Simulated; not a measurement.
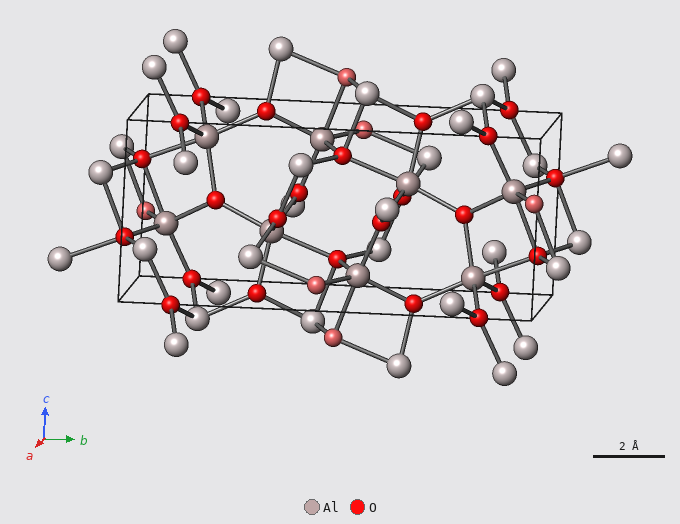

*The input geometry (ball-and-stick view of the cell of the calculation, seen slightly off an axis; neighbours outside the cell are drawn fainter).*

Near neighbours in the crystal (not all of them lie inside the picture): Al has 5 O at 1.80 to 2.05 Å; O has 3 Al at 1.80 to 1.86 Å; O has 4 Al at 1.81 to 2.05 Å.

**Field-gradient calculation of Al₂O₃**

Al₂O₃ (P2₁/c, 20 atoms in the cell), computed with DFT, PBE, plane waves, PAW, no spin polarisation.

The structure derives from a Materials Project entry.

What the program printed
```
Warning: basis.ecutwfc = 299.325248705868 eV is below the records' recommended 420 eV, and the density's cutoff is lower with it unless basis.ecutrho_ratio is high enough to keep the records' density cutoff: compare with a run at a higher cutoff
Engine: dft, x86_64-unknown-linux-gnu
Pseudopotentials: kind: paw
Pseudopotential: Al, paw, valence charge 3, recommended cutoff 420 eV (normal), Al.paw
Pseudopotential: O, paw, valence charge 6, recommended cutoff 420 eV (normal), O.paw
Functional definition: PBE
  parameter kappa = 0.804
  parameter beta = 0.06672455060314922
  exchange = pbe_x(kappa = kappa, mu = beta*pi^2/3)
  correlation = pbe_c(beta = beta)
Crystal: 20 atoms, lattice volume = 190.136 Å³
Basis set: ecut = 299.325248705868 eV, 2257 PW (Γ), exchange–correlation on 36×144×60 points (8 copies of the dense FFT grid, shifted against one another)
Bands: 68, of which v1, the nominal top of the filled ones, is band 48 counted from 1 (47 counted from 0)
Symmetry: 4 space group operations
Space group: P21/c (ITA 14), of the structure as read, at distance tolerance 5.8e-5 Å
k-points: 42 of 80
Non-local potential: Al, projectors of the file, l = 0: 2, l = 1: 2, l = 2: 1
Non-local potential: O, projectors of the file, l = 0: 2, l = 1: 2, l = 2: 1
PAW form: soft (Blöchl's): semilocal exchange-correlation on the pseudo side does not see the compensation charge
PAW one-centre angular grid: Al, 110 points (default); XC on 64 Gauss nodes
PAW one-centre angular grid: O, 110 points (default); XC on 64 Gauss nodes
Initial density: superposition of atomic densities (neutral atoms: chi_scale 0, normalization atom), corrected by the library's trained network
Initial wavefunctions: pseudopotential atomic-orbital guess
Functional: x = pbe(κ = 0.804, μ = 0.2195149727645171), c = pbe(β = 0.06672455060314922)
SCF iter   1: F=—  HF=-11132.198207 eV  |F-HF|=—  |Δ(HF+E_count)|=         —  Δρ=2.01e-2  dr2=1.81e-1  ethr=1.77e-3  ⟨swp⟩=6.8  Hψ=13470  notcnv=0  defer=196
preconditioner: auto → Resta (q_TF=auto, 2.435 Å⁻¹)  ε∞=3.6  [insulator: Δε(μ)=4.389 eV  Ē_g=16.348 eV  σ=0.020 eV  W_gap=1.00  n_scr=42 (ndim 8)  ℏωp=26.4 eV  f_vac=0.000  D(μ)=0.00/eV (n_scr^D=0)  ε∞_Penn≈3.6]
SCF iter   2: F=—  HF=-11132.200300 eV  |F-HF|=—  |Δ(HF+E_count)|=   2.09e-3  Δρ=8.47e-3  dr2=2.35e-2  ethr=1.88e-4  ⟨swp⟩=2.9  Hψ=5543  notcnv=0  defer=573
SCF iter   3: F=—  HF=-11132.219580 eV  |F-HF|=—  |Δ(HF+E_count)|=   1.93e-2  Δρ=1.92e-3  dr2=2.07e-3  ethr=2.45e-5  ⟨swp⟩=2.4  Hψ=4173  notcnv=0  defer=573
SCF iter   4: F=—  HF=-11132.221018 eV  |F-HF|=—  |Δ(HF+E_count)|=   1.44e-3  Δρ=1.05e-4  dr2=3.07e-5  ethr=2.16e-6  ⟨swp⟩=2.2  Hψ=4005  notcnv=0  defer=573
SCF iter   5: F=—  HF=-11132.220282 eV  |F-HF|=—  |Δ(HF+E_count)|=   7.36e-4  Δρ=4.17e-5  dr2=3.48e-6  ethr=3.20e-8  ⟨swp⟩=2.0  Hψ=4267  notcnv=0  defer=573
SCF iter   6: F=—  HF=-11132.220282 eV  |F-HF|=—  |Δ(HF+E_count)|=   8.13e-9  Δρ=8.78e-6  dr2=1.37e-7  ethr=3.62e-9  ⟨swp⟩=2.0  Hψ=3879  notcnv=0  defer=573
SCF iter   7: F=-11132.220282 eV  HF=-11132.220282 eV  |F-HF|=2.91e-10  |Δ(HF+E_count)|=   2.62e-8  Δρ=1.79e-6  dr2=4.99e-9  ethr=1.04e-10  ⟨swp⟩=12.7  Hψ=14714  notcnv=0
SCF 1 converged in 7 iterations: F = -11132.220282 eV  dr2 = 4.99e-9
  greatest PAW one-centre occupation: 0.868 electrons in one spin orbital (limit 2), on the O atom at site 17 (counted from 0), in its partial waves of l = 0
```

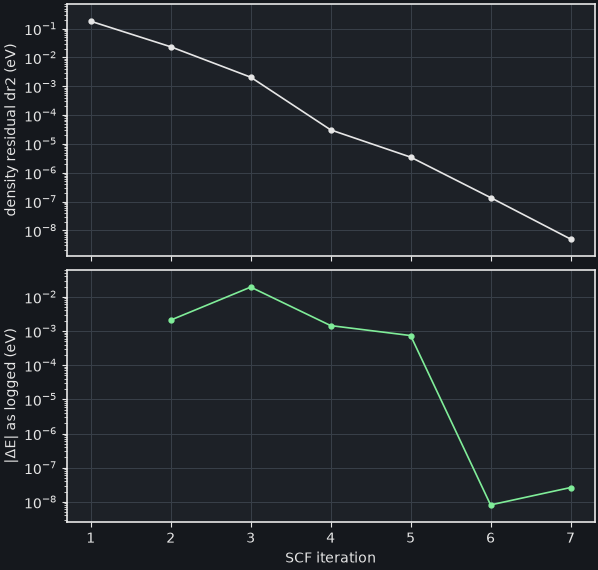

*Convergence of the self-consistent field: density residual dr2 and size of the energy change against the SCF iteration.*

The residual falls at every step.

```
SCF converged after 7 iterations
Free energy (F): -11132.220282 eV
Harris-Foulkes:  -11132.220282 eV  (|F-HF|=2.91e-10)
Internal energy: -11132.220282 eV  (E = F + TS)
E sigma→0 (E₀):  -11132.220282 eV
Fermi energy:    8.971597 eV
--- Per-component energies (eV) ---
  E_band       = 10.341088
  E_kinetic    = 2395.589311
  E_local      = -4401.752528  (includes V_loc(G=0)·N_el)
  E_nonlocal   = 619.309421
  E_hartree    = 1628.280435
  E_xc         = -1233.771634
  E_vxc        = -1401.908042  (∫ρ·V_xc dr)
  E_paw        = -5634.498089  (= ΣΔE_a)
  E_vpaw       = -457.576885  (= ΣTr[D̂ρ^β])
  E_aug_tail   = 0.120016  (compensation charges beyond the density's cutoff)
  E_ewald      = -4505.497212
  E_smearing   = -0.000000  (= −TS)
  E_closure    = 0.000000  (closes the sum)
  Σ components = -11132.220282   (vs F -11132.220282, Δ=0.00e0)
--- Forces (eV/Å), atoms counted from 1 ---
  atom   1  Al     0.07127745    -0.04242161     0.04649643
  atom   2  Al     0.06725366    -0.00605070    -0.04465573
  atom   3  Al    -0.06725366    -0.00605070     0.04465573
  atom   4  Al    -0.07127745    -0.04242161    -0.04649643
  atom   5  Al     0.07127745     0.04242161     0.04649643
  atom   6  Al     0.06725366     0.00605070    -0.04465573
  atom   7  Al    -0.06725366     0.00605070     0.04465573
  atom   8  Al    -0.07127745     0.04242161    -0.04649643
  atom   9  O     -0.00144221     0.02939976     0.01174104
  atom  10  O     -0.08196801     0.04709793     0.02151966
  atom  11  O      0.01635874    -0.11511511    -0.14019672
  atom  12  O     -0.01635874    -0.11511511     0.14019672
  atom  13  O      0.00144221     0.02939976    -0.01174104
  atom  14  O      0.08196801     0.04709793    -0.02151966
  atom  15  O     -0.08196801    -0.04709793     0.02151966
  atom  16  O     -0.00144221    -0.02939976     0.01174104
  atom  17  O      0.01635874     0.11511511    -0.14019672
  atom  18  O     -0.01635874     0.11511511     0.14019672
  atom  19  O      0.08196801    -0.04709793    -0.02151966
  atom  20  O      0.00144221    -0.02939976    -0.01174104
  max |Σ_I F_I| component: 2.08e-17 eV/Å
--- Stress (GPa, compression-positive) ---
        7.118085      -0.000000       0.041090
       -0.000000       5.933966      -0.000000
        0.041086      -0.000000       6.416519
  P = ⅓ Tr σ = 6.4895 GPa (64.895 kbar)
--- PAW observables at the nuclei: V_zz in 10²¹ V/m², potentials from the cell's mean, atoms counted from 1 ---
  atom   1  Al V_zz =    -1.822382   η = 0.0987   by run symmetry: allowed   C_q = -6.4599 MHz
            electrostatic potential = -1229.991140 V   contact ρ = 10079.191778 e/Å³
  atom   2  Al V_zz =    +1.674050   η = 0.5603   by run symmetry: allowed   C_q = +5.9341 MHz
            electrostatic potential = -1230.318649 V   contact ρ = 10079.358474 e/Å³
  atom   3  Al V_zz =    +1.674050   η = 0.5603   by run symmetry: allowed   C_q = +5.9341 MHz
            electrostatic potential = -1230.318649 V   contact ρ = 10079.358474 e/Å³
  atom   4  Al V_zz =    -1.822382   η = 0.0987   by run symmetry: allowed   C_q = -6.4599 MHz
            electrostatic potential = -1229.991140 V   contact ρ = 10079.191778 e/Å³
  atom   5  Al V_zz =    -1.822382   η = 0.0987   by run symmetry: allowed   C_q = -6.4599 MHz
            electrostatic potential = -1229.991140 V   contact ρ = 10079.191778 e/Å³
  atom   6  Al V_zz =    +1.674050   η = 0.5603   by run symmetry: allowed   C_q = +5.9341 MHz
            electrostatic potential = -1230.318649 V   contact ρ = 10079.358474 e/Å³
  atom   7  Al V_zz =    +1.674050   η = 0.5603   by run symmetry: allowed   C_q = +5.9341 MHz
            electrostatic potential = -1230.318649 V   contact ρ = 10079.358474 e/Å³
  atom   8  Al V_zz =    -1.822382   η = 0.0987   by run symmetry: allowed   C_q = -6.4599 MHz
            electrostatic potential = -1229.991140 V   contact ρ = 10079.191778 e/Å³
  atom   9  O  V_zz =    -6.930268   η = 0.1945   by run symmetry: allowed   C_q = +4.2865 MHz
            electrostatic potential = -623.153594 V   contact ρ = 2154.310463 e/Å³
  atom  10  O  V_zz =    -4.391176   η = 0.3201   by run symmetry: allowed   C_q = +2.7160 MHz
            electrostatic potential = -623.111219 V   contact ρ = 2154.804630 e/Å³
  atom  11  O  V_zz =    -3.131723   η = 0.1894   by run symmetry: allowed   C_q = +1.9370 MHz
            electrostatic potential = -622.935774 V   contact ρ = 2154.888065 e/Å³
  atom  12  O  V_zz =    -3.131723   η = 0.1894   by run symmetry: allowed   C_q = +1.9370 MHz
            electrostatic potential = -622.935774 V   contact ρ = 2154.888065 e/Å³
  atom  13  O  V_zz =    -6.930268   η = 0.1945   by run symmetry: allowed   C_q = +4.2865 MHz
            electrostatic potential = -623.153594 V   contact ρ = 2154.310463 e/Å³
  atom  14  O  V_zz =    -4.391176   η = 0.3201   by run symmetry: allowed   C_q = +2.7160 MHz
            electrostatic potential = -623.111219 V   contact ρ = 2154.804630 e/Å³
  atom  15  O  V_zz =    -4.391176   η = 0.3201   by run symmetry: allowed   C_q = +2.7160 MHz
            electrostatic potential = -623.111219 V   contact ρ = 2154.804630 e/Å³
  atom  16  O  V_zz =    -6.930268   η = 0.1945   by run symmetry: allowed   C_q = +4.2865 MHz
            electrostatic potential = -623.153594 V   contact ρ = 2154.310463 e/Å³
  atom  17  O  V_zz =    -3.131723   η = 0.1894   by run symmetry: allowed   C_q = +1.9370 MHz
            electrostatic potential = -622.935774 V   contact ρ = 2154.888065 e/Å³
  atom  18  O  V_zz =    -3.131723   η = 0.1894   by run symmetry: allowed   C_q = +1.9370 MHz
            electrostatic potential = -622.935774 V   contact ρ = 2154.888065 e/Å³
  atom  19  O  V_zz =    -4.391176   η = 0.3201   by run symmetry: allowed   C_q = +2.7160 MHz
            electrostatic potential = -623.111219 V   contact ρ = 2154.804630 e/Å³
  atom  20  O  V_zz =    -6.930268   η = 0.1945   by run symmetry: allowed   C_q = +4.2865 MHz
            electrostatic potential = -623.153594 V   contact ρ = 2154.310463 e/Å³
--- Band table (eV; the first three rows and the last of 42) ---
  k-point 0: bands = ["-12.5554", "-12.3488", "-11.5442", "-10.8226", "-10.7580", "-10.5821", "-10.4285", "-10.3399", "-10.1713", "-10.0124", "-9.9767", "-9.9151", "0.3929", "0.8751", "0.9163", "1.3346", "1.4047", "1.4842", "1.8637", "2.1741", "2.2351", "2.7367", "2.8184", "3.1867", "3.1880", "3.4063", "3.6808", "3.6924", "3.7821", "4.0561", "4.0739", "4.2201", "4.4111", "4.7739", "4.8822", "4.9415", "4.9840", "5.0566", "5.1604", "5.4946", "5.7189", "5.8144", "6.0373", "6.2605", "6.3146", "6.3724", "6.5205", "6.7422", "11.1661", "12.8143", "13.0900", "14.2975", "14.7993", "14.9495", "15.4659", "15.6843", "15.7068", "15.7229", "15.8870", "16.1843", "17.0561", "17.1327", "17.2842", "18.1537", "18.5528", "19.1505", "19.1635", "19.8079"]
  k-point 1: bands = ["-12.4488", "-12.2547", "-11.4605", "-10.9882", "-10.9511", "-10.7222", "-10.4587", "-10.3928", "-10.1342", "-9.9863", "-9.9072", "-9.8369", "0.5481", "0.6568", "1.0642", "1.3372", "1.7580", "1.8541", "1.9839", "2.0771", "2.5317", "2.5766", "2.6592", "3.1081", "3.4197", "3.4206", "3.5686", "3.7027", "3.7748", "3.8114", "4.0062", "4.3298", "4.4033", "4.5507", "4.7337", "4.7820", "4.8043", "5.0639", "5.2000", "5.2903", "5.4944", "5.9747", "6.0044", "6.1969", "6.3662", "6.3845", "6.5254", "6.7155", "11.7339", "13.0863", "13.3183", "14.3759", "14.5894", "14.8885", "15.2510", "15.3662", "15.4415", "15.7694", "15.9323", "16.2028", "16.8834", "17.2387", "17.3133", "18.1032", "18.7206", "19.0258", "19.1790", "19.7054"]
  k-point 2: bands = ["-12.1698", "-12.0464", "-11.4275", "-11.3812", "-11.1639", "-10.8945", "-10.4110", "-10.3723", "-10.2017", "-10.1341", "-9.7544", "-9.7175", "0.5286", "0.5959", "1.5505", "1.7431", "1.8267", "2.2653", "2.3164", "2.4588", "2.4900", "2.6200", "2.9113", "2.9145", "3.0183", "3.2473", "3.5336", "3.6407", "3.7453", "3.8612", "3.9748", "3.9906", "4.3773", "4.3864", "4.5051", "4.5475", "4.7711", "4.9000", "4.9139", "5.0030", "5.6796", "5.8533", "5.9833", "6.0422", "6.4670", "6.5412", "6.6697", "6.6825", "12.9295", "13.6854", "13.7968", "14.0958", "14.4365", "14.8292", "14.8567", "14.9427", "15.3240", "15.4378", "15.5789", "15.8357", "17.1163", "17.3787", "17.7674", "18.1630", "18.5475", "18.8287", "19.1726", "19.1814"]
  k-point 41: bands = ["-11.1056", "-11.1056", "-11.0242", "-11.0242", "-10.6281", "-10.6281", "-10.5476", "-10.5476", "-10.0523", "-10.0523", "-9.9206", "-9.9206", "0.1584", "0.1584", "0.3393", "0.3393", "0.8979", "0.8979", "1.2991", "1.2991", "2.1451", "2.1451", "2.4344", "2.4344", "2.8721", "2.8721", "3.1970", "3.1970", "3.5540", "3.5540", "3.7803", "3.7803", "4.4544", "4.4544", "4.5895", "4.5895", "4.8556", "4.8556", "5.1630", "5.1630", "5.3070", "5.3070", "5.6700", "5.6700", "6.2020", "6.2020", "6.3907", "6.3907", "14.3569", "14.3569", "14.8113", "14.8113", "15.4716", "15.4716", "15.8140", "15.8140", "16.1093", "16.1093", "16.7211", "16.7211", "18.1268", "18.1268", "18.3620", "18.3620", "18.7928", "18.7928", "19.1007", "19.1007"]
--- Löwdin populations: 20 sites ---
  site symbol       q [e]
     0     Al      1.6509
     1     Al      1.6613
     2     Al      1.6613
     3     Al      1.6509
     4     Al      1.6509
     5     Al      1.6613
     6     Al      1.6613
     7     Al      1.6509
     8      O      6.8479
     9      O      6.8348
    10      O      6.8293
    11      O      6.8293
    12      O      6.8479
    13      O      6.8348
    14      O      6.8348
    15      O      6.8479
    16      O      6.8293
    17      O      6.8293
    18      O      6.8348
    19      O      6.8479
  spilling = 0.007330 (of n_electrons = 96.000000)
```

File populations.tsv
```
# site	symbol	l	j	q
# orbitals = lowdin
# n_electrons = 96.000000
# spilling = 0.007330
0	Al	0_3S	-	0.491742
0	Al	1_3P	-	1.159127
1	Al	0_3S	-	0.476669
1	Al	1_3P	-	1.184639
2	Al	0_3S	-	0.476669
2	Al	1_3P	-	1.184639
3	Al	0_3S	-	0.491742
3	Al	1_3P	-	1.159127
4	Al	0_3S	-	0.491742
4	Al	1_3P	-	1.159127
5	Al	0_3S	-	0.476669
5	Al	1_3P	-	1.184639
6	Al	0_3S	-	0.476669
6	Al	1_3P	-	1.184639
7	Al	0_3S	-	0.491742
7	Al	1_3P	-	1.159127
8	O	0_2S	-	1.612987
8	O	1_2P	-	5.234878
9	O	0_2S	-	1.624294
9	O	1_2P	-	5.210488
10	O	0_2S	-	1.626847
10	O	1_2P	-	5.202403
11	O	0_2S	-	1.626847
11	O	1_2P	-	5.202403
12	O	0_2S	-	1.612987
12	O	1_2P	-	5.234878
13	O	0_2S	-	1.624294
13	O	1_2P	-	5.210488
14	O	0_2S	-	1.624294
14	O	1_2P	-	5.210488
15	O	0_2S	-	1.612987
15	O	1_2P	-	5.234878
16	O	0_2S	-	1.626847
16	O	1_2P	-	5.202403
17	O	0_2S	-	1.626847
17	O	1_2P	-	5.202403
18	O	0_2S	-	1.624294
18	O	1_2P	-	5.210488
19	O	0_2S	-	1.612987
19	O	1_2P	-	5.234878
```

The run was set up as follows.

Input
```yaml
crystal:
  lattice:
    - [3.1569519992, 0.0, 0.0]
    - [0.0, 12.01665701, 0.0]
    - [-1.3950799349, 0.0, 5.0120095946]
  atoms:
    - { symbol: Al, position: [0.58024653, 0.83422061, 0.15805897] }
    - { symbol: Al, position: [0.81893969, 0.56678665, 0.17806832] }
    - { symbol: Al, position: [0.18106031, 0.06678665, 0.32193168] }
    - { symbol: Al, position: [0.41975347, 0.33422061, 0.34194103] }
    - { symbol: Al, position: [0.58024653, 0.66577939, 0.65805897] }
    - { symbol: Al, position: [0.81893969, 0.93321335, 0.67806832] }
    - { symbol: Al, position: [0.18106031, 0.43321335, 0.82193168] }
    - { symbol: Al, position: [0.41975347, 0.16577939, 0.84194103] }
    - { symbol: O, position: [0.01834602, 0.87375243, 0.00607253] }
    - { symbol: O, position: [0.59636834, 0.69444943, 0.00566462] }
    - { symbol: O, position: [0.67311503, 0.99206513, 0.30987195] }
    - { symbol: O, position: [0.32688497, 0.49206513, 0.19012805] }
    - { symbol: O, position: [0.98165398, 0.37375243, 0.49392747] }
    - { symbol: O, position: [0.40363166, 0.19444943, 0.49433538] }
    - { symbol: O, position: [0.59636834, 0.80555057, 0.50566462] }
    - { symbol: O, position: [0.01834602, 0.62624757, 0.50607253] }
    - { symbol: O, position: [0.67311503, 0.50793487, 0.80987195] }
    - { symbol: O, position: [0.32688497, 0.00793487, 0.69012805] }
    - { symbol: O, position: [0.40363166, 0.30555057, 0.99433538] }
    - { symbol: O, position: [0.98165398, 0.12624757, 0.99392747] }
kpoints:
  mp_grid: { grid: [8, 2, 5] }
scf:
  occupations: { method: fermi_dirac, width: 0.02 }
hamiltonian:
  xc: pbe
  pseudopotentials: { kind: paw }
output:
  forces: true
  stress: true
  populations: true
  efg:
    quadrupole_moments_barn: { Al: 0.1466, O: -0.02558 }
    contact_densities: true
basis:
  ecutwfc: "22.0 Ry"
```

Launched with:
```bash
dft run input.yaml --threads 1 --pin off --max-ram 2560MiB --backend cpu --events-out ev --progress --plain --runs-dir out
```

Results in brief

```tsv
quantity	value
outcome	converged
space group (tolerance 0.01 Å)	P2₁/c (14)
electrons treated	96
free energy	−11132.2203 eV
Fermi energy	8.972 eV
gap on the k-point mesh	4.42 eV
pressure	6.49 GPa
field gradient V_zz (10²¹ V/m²)	Al −1.82, Al 1.67, Al 1.67, Al −1.82, Al −1.82, Al 1.67, Al 1.67, Al −1.82 (the first 8 of 20 sites)
largest force (length of the vector)	0.182 eV/Å
hardware	1 thread of an x86-64 CPU, shared host
wall time	10 s
peak memory	0.66 GiB
```

Remarks

Settings noted for this run: basis.ecutwfc = "22.0 Ry". These settings are looser than, or depart from, a standard set-up, so the numbers are not reference values for this system. The program warns: the cutoff is below the recommended one.
